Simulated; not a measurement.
# CrClO (Pmmn): relaxation of cell and atoms with PBEsol

Aim: the relaxation of cell and atoms of CrClO with PBEsol.

Program: an electronic-structure code. These are calculated values, not measurements. Logs are shortened: lines on timing, memory, paths and dates and some standing lists are left out, and cuts for length are marked.

## (1) The structure

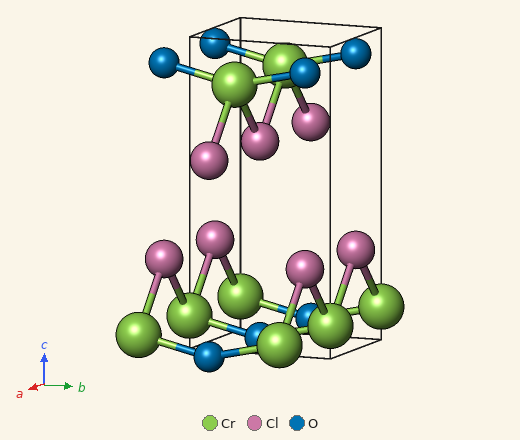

The structure, seen slightly off an axis (chromium green, chlorine pink, oxygen blue).

The cell is a database's computed one.

## (2) Relaxation of cell and atoms, PBEsol, collinear spin, ferromagnetic start

input.yaml reads:

```yaml
crystal:
  lattice:
    - [3.19007562, 0.0, 0.0]
    - [0.0, 3.86656054, 0.0]
    - [0.0, 0.0, 7.95246044]
  atoms:
    - { symbol: Cr, position: [0.5, 0.5, 0.89395968], spin: 3.0 }
    - { symbol: Cr, position: [0.0, 0.0, 0.10604032], spin: 3.0 }
    - { symbol: Cl, position: [0.5, 0.0, 0.31857806] }
    - { symbol: Cl, position: [0.0, 0.5, 0.68142194] }
    - { symbol: O, position: [0.0, 0.5, 0.0521821] }
    - { symbol: O, position: [0.5, 0.0, 0.9478179] }
hamiltonian:
  xc: pbesol
  pseudopotentials: { kind: paw }
magnetization:
  spin_polarized: true
kpoints:
  mp_grid: { grid: [8, 7, 4] }
scf:
  occupations: { method: fermi_dirac, width: 0.05 }
output:
  forces: true
  stress: true
  eigenvalues: true
relax:
  f_tol: 0.01
  max_steps: 40
  cell: { stress_tol: 0.05 }
```

Potentials or basis: built-in PAW.

Run with:

```console
> dft run input.yaml --threads 2 --pin off --max-ram 5632MiB --backend cpu --events-out ev --progress --plain --runs-dir out
```

The program printed:

```text
Warning: RAYON_NUM_THREADS=2 ignored (pool sized by the plan → 2); use --threads N
Engine: dft, x86_64-unknown-linux-gnu
Pseudopotentials: kind: paw
Pseudopotential: Cr, paw, valence charge 14, recommended cutoff 420 eV (normal), Cr.paw
Pseudopotential: Cl, paw, valence charge 7, recommended cutoff 420 eV (normal), Cl.paw
Pseudopotential: O, paw, valence charge 6, recommended cutoff 420 eV (normal), O.paw
Functional definition: PBEsol
  exchange = pbesol_x
  correlation = pbesol_c
Crystal: 6 atoms, lattice volume = 98.091 Å³
Basis set: ecut = 420 eV, 1949 PW (Γ), exchange–correlation on 48×54×108 points (8 copies of the dense FFT grid, shifted against one another)
Bands: 36, of which v1, the nominal top of the filled ones, is band 27 counted from 1 (26 counted from 0)
Symmetry: 8 space group operations
Space group: Pmmn (ITA 59), of the structure as read, at distance tolerance 4.6e-5 Å
Magnetic group: BNS 59.405 (UNI 503), of the structure as read, at distance tolerance 4.6e-5 Å
k-points: 60 of 224
Non-local potential: Cr, projectors of the file, l = 0: 3, l = 1: 2, l = 2: 3, l = 3: 1
Non-local potential: Cl, projectors of the file, l = 0: 2, l = 1: 2, l = 2: 2
Non-local potential: O, projectors of the file, l = 0: 2, l = 1: 2, l = 2: 1
PAW form: soft (Blöchl's): semilocal exchange-correlation on the pseudo side does not see the compensation charge
PAW frozen core: Cr, regenerated for the run's functional, and the local potential with it (the file was generated under x = pbe(κ = 0.804, μ = 0.2195149727645171), c = pbe(β = 0.06672455060314922))
PAW frozen core: Cl, regenerated for the run's functional, and the local potential with it (the file was generated under x = pbe(κ = 0.804, μ = 0.2195149727645171), c = pbe(β = 0.06672455060314922))
PAW frozen core: O, regenerated for the run's functional, and the local potential with it (the file was generated under x = pbe(κ = 0.804, μ = 0.2195149727645171), c = pbe(β = 0.06672455060314922))
PAW one-centre angular grid: Cr, 590 points (default); XC on 64 Gauss nodes
PAW one-centre angular grid: Cl, 110 points (default); XC on 64 Gauss nodes
PAW one-centre angular grid: O, 110 points (default); XC on 64 Gauss nodes
Initial density: superposition of atomic densities (chi_scale 0.1, normalization cell, long waves kept (reshape's long-wave potential 0.72 eV rms))
Starting moments: Σ|m| = 6 μB on 2 of 6 sites
Initial wavefunctions: pseudopotential atomic-orbital guess
Functional: x = pbesol(κ = 0.804, μ = 0.12345679012345678), c = pbesol(β = 0.046)
SCF iter   1: F=—  HF=-9949.352874 eV  |F-HF|=—  |Δ(HF+E_count)|=         —  Δρ=5.96e-2 (↑5.96e-2 ↓3.56e-2)  dr2=2.50e1  dr2_m=6.49e-1  M=5.870 μB ∫|m|=6.166 μB  β_m=0.30  ethr=3.10e-3  ⟨swp⟩=6.6  Hψ=18159  notcnv=0
Mixer restart at iter 1: flushing history
[... 129 lines left out ...]
Free energy (F): -9945.978540 eV
Harris-Foulkes:  -9945.978540 eV  (|F-HF|=1.82e-12)
Internal energy: -9945.978494 eV  (E = F + TS)
E sigma→0 (E₀):  -9945.978517 eV
Entropy (-TS):   -0.000046 eV (-0.008 meV/atom)
Fermi energy:    7.290500 eV
--- Per-component energies (eV) ---
  E_band       = -688.357574
  E_kinetic    = 1352.180356
  E_local      = -8723.310971  (includes V_loc(G=0)·N_el)
  E_nonlocal   = 320.224624
  E_hartree    = 3843.700804
  E_xc         = -631.623216
  E_vxc        = -780.552348  (∫ρ·V_xc dr)
  E_paw        = -3924.824032  (= ΣΔE_a)
  E_vpaw       = -544.306612  (= ΣTr[D̂ρ^β])
  E_aug_tail   = 0.005909  (compensation charges beyond the density's cutoff)
  E_ewald      = -2182.879407
  E_core_change = 0.547439  (= ΣΔE_core)
  E_smearing   = -0.000046  (= −TS)
  E_closure    = -0.000000  (closes the sum)
  Σ components = -9945.978540   (vs F -9945.978540, Δ=0.00e0)
--- Forces (eV/Å), atoms counted from 1 ---
  atom   1  Cr     0.00000000     0.00000000     0.00014535
  atom   2  Cr     0.00000000    -0.00000000    -0.00014535
  atom   3  Cl     0.00000000    -0.00000000     0.00014054
  atom   4  Cl     0.00000000     0.00000000    -0.00014054
  atom   5  O      0.00000000    -0.00000000    -0.00022469
  atom   6  O      0.00000000     0.00000000     0.00022469
  max |Σ_I F_I| component: 2.71e-20 eV/Å
--- Stress (GPa, compression-positive) ---
        0.003093      -0.000000      -0.000000
       -0.000000       0.013180       0.000000
       -0.000000       0.000000       0.040003
  P = ⅓ Tr σ = 0.0188 GPa (0.188 kbar)
--- Band table (eV; the first three rows and the last of 120) ---
  k-point 0 ↑: bands = ["-66.1464", "-66.1276", "-37.6458", "-37.6358", "-37.6196", "-37.5745", "-37.5732", "-37.5695", "-13.2632", "-11.9170", "-8.9425", "-8.9279", "-0.2453", "0.1407", "0.7911", "0.8052", "2.1884", "2.6138", "3.4228", "3.4632", "3.5291", "3.7919", "3.7975", "4.5315", "4.9376", "5.4193", "5.7678", "5.8154", "6.5436", "6.9472", "7.8193", "8.3048", "8.6233", "8.6511", "11.3976", "13.1565"]
  k-point 1 ↑: bands = ["-66.1464", "-66.1276", "-37.6458", "-37.6358", "-37.6196", "-37.5745", "-37.5732", "-37.5695", "-13.2630", "-11.9170", "-9.0131", "-8.8558", "-0.2452", "0.0636", "0.7914", "0.8786", "2.1840", "2.7675", "3.3641", "3.5229", "3.5332", "3.5987", "3.8227", "4.5067", "4.9376", "5.4285", "5.7715", "5.8153", "6.5049", "6.9823", "7.7776", "8.3411", "8.5901", "8.6902", "11.7091", "13.0345"]
  k-point 2 ↑: bands = ["-66.1464", "-66.1276", "-37.6458", "-37.6358", "-37.6196", "-37.5745", "-37.5732", "-37.5695", "-13.2628", "-11.9170", "-9.0447", "-8.8226", "-0.2453", "-0.0003", "0.7917", "0.9373", "2.1796", "3.1617", "3.1685", "3.3345", "3.5276", "3.5631", "3.8498", "4.4801", "4.9376", "5.4367", "5.7752", "5.8153", "6.4711", "7.0126", "7.7438", "8.3700", "8.5737", "8.7127", "12.3970", "12.4888"]
  k-point 59 ↓: bands = ["-63.1885", "-63.1885", "-34.8492", "-34.8492", "-34.6990", "-34.6990", "-34.6799", "-34.6799", "-12.0129", "-12.0129", "-8.2606", "-8.2606", "-0.3982", "-0.3982", "1.5318", "1.5318", "1.8302", "1.8302", "2.3946", "2.3946", "2.9355", "2.9355", "3.8605", "3.8605", "8.5259", "8.5259", "8.9717", "8.9717", "9.2935", "9.2935", "10.0420", "10.0420", "10.7228", "10.7228", "14.0039", "14.0039"]
--- Relaxed structure (6 steps of the walk, 6 accepted, 2 SCFs on fresh bases) ---
  F+E_penalty+E_count = -9945.97854018 eV   max|allowed force component| = 2.247e-4 eV/Å   (the final SCF, on the basis selected at the relaxed cell)
  cell:  # Å, volume = 98.2873 Å³
    - [3.1607676830150457, 1.3321707462250705e-34, -1.931530696136739e-18]
    - [2.422018051545981e-34, 3.833213761766355, -1.6146913923957616e-33]
    - [-4.8150649951279466e-18, -3.3209797927632626e-33, 8.112261969318878]
  atoms:
    - { symbol: Cr, position: [0.5, 0.49999999999999994, 0.8963402997526309] }
    - { symbol: Cr, position: [3.294358104307667e-19, -4.980990015449844e-35, 0.10365970024736916] }
    - { symbol: Cl, position: [0.5, -1.743346505407445e-34, 0.3106151555893623] }
    - { symbol: Cl, position: [-1.1019256078179467e-18, 0.49999999999999994, 0.6893848444106375] }
    - { symbol: O, position: [2.56274419500392e-19, 0.49999999999999994, 0.05033017034985393] }
    - { symbol: O, position: [0.5, -9.96198003089967e-35, 0.949669829650146] }
```

Run time: 1.7 min. Hardware: 2 threads of AMD EPYC 7R43 (Zen 3), shared host; peak memory 0.64 GiB.

What came out:

| Quantity | Value |
| --- | --- |
| Free energy | -9945.9785 eV |
| Relaxed volume | 16.38 Å³/atom |
| Relaxed cell | a = 3.161 Å, b = 3.833 Å, c = 8.112 Å, α = 90.00°, β = 90.00°, γ = 90.00° |
| Space group after relaxing | Pmmn (No. 59) |
| Energy gained by relaxing | 3.6 meV/atom |
| Ionic steps | 8 |
| Pressure after relaxing | 0.0 GPa |
| Band gap on the k mesh | 0.62 eV, indirect (least direct gap 0.73 eV) |
| Net moment | 6.00 μB per cell |
| Absolute moment | 6.16 μB per cell |
| Site moments | Cr +2.38; Cl +0.02; O +0.01 μB |

The path:
```csv
step,energy change (eV),largest force (eV/Å),volume (Å³)
1,0.0000,0.2473,98.09
2,-0.0191,0.0677,97.59
3,-0.0222,0.0132,97.55
4,-0.0219,0.0032,97.71
5,-0.0217,0.0032,97.71
6,-0.0211,0.0034,98.10
7,-0.0207,0.0002,98.29
8,-0.0219,0.0002,98.29
```

Final structure:
```
CELL_PARAMETERS angstrom
3.16077 0.00000 0.00000
0.00000 3.83321 0.00000
0.00000 0.00000 8.11226
ATOMIC_POSITIONS crystal
Cr 0.50000 0.50000 0.89634
Cr 0.00000 0.00000 0.10366
Cl 0.50000 0.00000 0.31062
Cl 0.00000 0.50000 0.68938
O 0.00000 0.50000 0.05033
O 0.50000 0.00000 0.94967
```

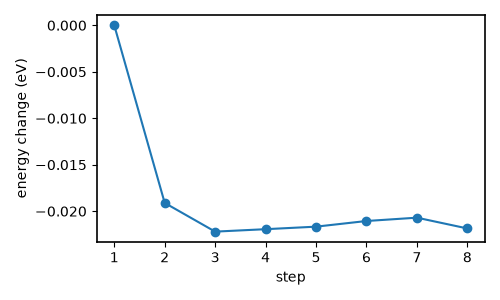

Energy along the run.

Caveat: odd divisions of the mesh miss points on the zone boundary, where band edges often lie, so the gap on the mesh can be too wide; the plane-wave basis is chosen anew once the cell has moved, so the energies of steps on either side of that aren't comparable; the pressure holds a Pulay correction of +0.3 GPa for the finite cutoff; this functional lacks dispersion, which binds the layers, so pressure and spacing across them come out too large; only a ferromagnetic start was run, and an antiferromagnetic order may lie lower in energy.
